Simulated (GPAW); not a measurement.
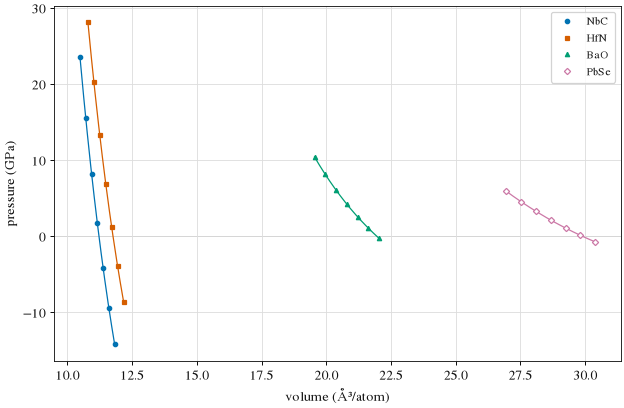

Computed with GPAW 26.7.0: PAW DFT in plane waves, on a grid or in atomic orbitals, no spin polarisation; energies at scaled volumes of the given cell, shape and fractions fixed, counted from the fit's minimum, third-order Birch-Murnaghan fit. Level: PBE.

occupations Fermi–Dirac; smearing width 0.05 eV; potentials PAW data sets made by gpaw setup for the functional.

Caption: Pressure against volume, with one curve for each compound, for BaO, HfN, NbC and PbSe (all in space group Fm-3m (No. 225)).

Settings that differ: NbC: wave cutoff 800 eV, k mesh 8×8×8; HfN: wave cutoff 800 eV, k mesh 8×8×8; BaO: wave cutoff 800 eV, k mesh 7×7×7; PbSe: wave cutoff 600 eV, k mesh 6×6×6.

The fitted equilibrium volumes, smallest first, are NbC 11.229, HfN 11.789, BaO 21.977, PbSe 29.911 Å³/atom. The fitted bulk moduli, smallest first, are PbSe 47.2, BaO 69.0, HfN 268.7, NbC 301.0 GPa. For NbC, the pressure falls from 23.53 GPa at volume 10.49 Å³/atom to −14.21 GPa at 11.83 Å³/atom, and changes sign near 11.22 Å³/atom. For HfN, the pressure falls from 28.16 GPa at volume 10.79 Å³/atom to −8.57 GPa at 12.17 Å³/atom, and changes sign near 11.77 Å³/atom. For BaO, the pressure falls from 10.44 GPa at volume 19.55 Å³/atom to −0.27 GPa at 22.04 Å³/atom, and changes sign near 21.96 Å³/atom.

Note: the fit and the printed pressures may not fully agree, or the minimum may lie near the end of the range (BaO); spin-orbit coupling left out, heavy elements (PbSe).

Time and hardware: 4 timed runs behind this (PBE equation of state; inputs of 2 atoms) took 74 s to 1.9 min of wall time each, on one thread of Arm Neoverse V1 or Arm Neoverse V2. The hosts were shared, so the times are rough.
